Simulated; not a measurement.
```
CELL_PARAMETERS angstrom
7.11662 0.00000 -0.03617
0.00000 7.10829 0.00000
-1.19528 0.00000 6.85530
ATOMIC_POSITIONS crystal
Br 0.91507 0.38445 0.71193
Br 0.08493 0.61555 0.28807
Br 0.08493 0.88445 0.78807
Br 0.91507 0.11555 0.21193
La 0.68414 0.03370 0.79043
La 0.31586 0.96630 0.20957
La 0.31586 0.53370 0.70957
La 0.68414 0.46630 0.29043
S 0.45145 0.25729 0.99134
S 0.54855 0.74271 0.00866
S 0.54855 0.75729 0.50866
S 0.45145 0.24271 0.49134
```

Space group P2₁/c.

Theory: DFT PBEsol, scalar-relativistic, plane waves, PAW.

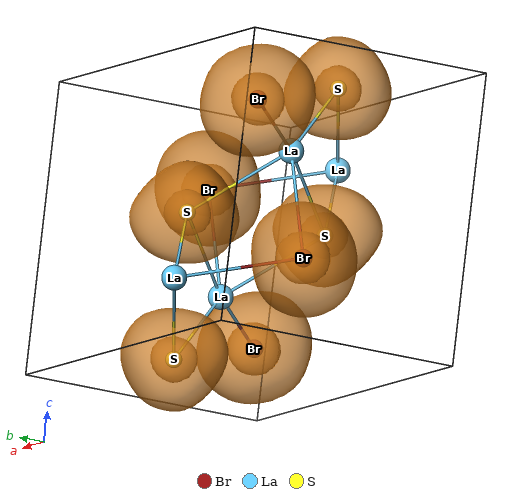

LaSBr. Isosurface of the electron localisation function at 0.7 (orange), seen at an oblique angle. Core shells and regions of very low density are left out. Sticks mark near contacts.

Core electrons are frozen (PAW), and the valence fields are smoothed inside the atomic spheres.

Identify the bonds, lone pairs and shells in this picture.

The ELF exceeds this value in four regions wrapped around Br (the valence shell of each) and four regions wrapped around S (the valence shell of each), counted in one cell of 12 atoms. Regions shared between cells count once. Along the contacts the grid gives the following. La–S (2.82 Å): the ELF peaks at about 0.85 in the valence shell of S, 0.8 Å from its nucleus, and drops to about 0.25 between the two atoms (a closed-shell, largely ionic contact). La–Br (3.05 Å): the ELF is about 0.20 at the midpoint (a largely ionic contact).

Metal or insulator at this level of theory?

It is gapped, with a Kohn–Sham gap of 2.6 eV on the k-point mesh (the band edges may lie off the mesh, which would make the gap smaller).

Time and hardware: the PBEsol cell relaxation behind this (12 atoms in its input) needed 30 s (wall time) on 8 threads of AMD EPYC 9R45 (Zen 5), with a peak memory of 1.7 GiB. Launch command: `dft run input.yaml --threads 8 --pin off --max-ram 14336MiB --backend cpu --events-out ev --progress --plain --runs-dir out`. The host was shared with other jobs. The program was a development build.
